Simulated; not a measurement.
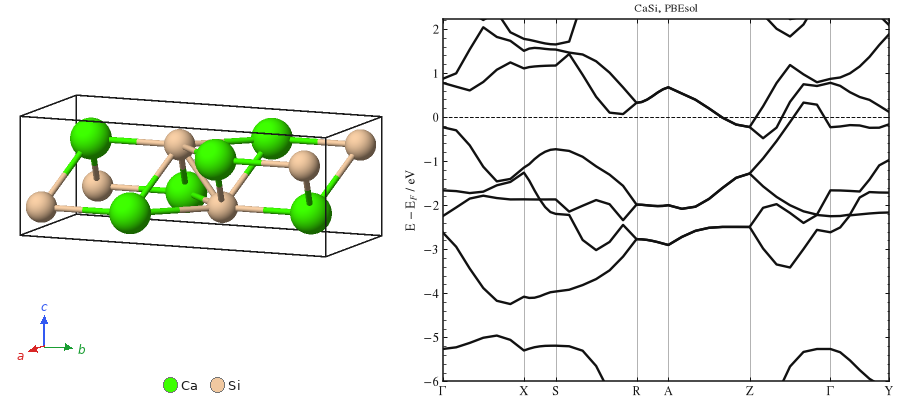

Band structure, beside the structure. Energies are counted from the Fermi level. The path runs straight from each named point to the next. The path has few k points, so lines between them are rough.

System: CaSi, space group Cmcm, 4 atoms in the primitive cell.

```xyz
4
Lattice="2.2950 -5.3975 0.0000 2.2950 5.3975 0.0000 0.0000 0.0000 3.9100" Properties=species:S:1:pos:R:3 pbc="T T T"
Ca    2.2950    1.5113    0.9775
Ca    2.2950   -1.5113    2.9325
Si    2.2950    4.6418    0.9775
Si    2.2950   -4.6419    2.9325
```

PBEsol, all-electron LAPW, no spin polarisation, no spin-orbit coupling, 6×6×7 k mesh, Fermi-Dirac smearing of 0.05 eV.

Q: Metal, semiconductor or insulator?

A: A metal: bands cross the Fermi level along this path.

Bands are joined in order of energy, so crossings between the computed points show as kinks or gaps. In reduced coordinates of the cell that was run, X is (0.295, 0.295, 0), S is (0, 0.5, 0), R is (0, 0.5, 0.5), A is (0.295, 0.295, 0.5), Z is (0, 0, 0.5) and Y is (−0.5, 0.5, 0).

The PBEsol band structure behind this (4 atoms in its input) needed 27 s on 2 threads of Intel Xeon at 2.5 GHz (Skylake/Cascade Lake), with a peak memory of 0.38 GiB. The host was shared with other jobs. The program was a development build.
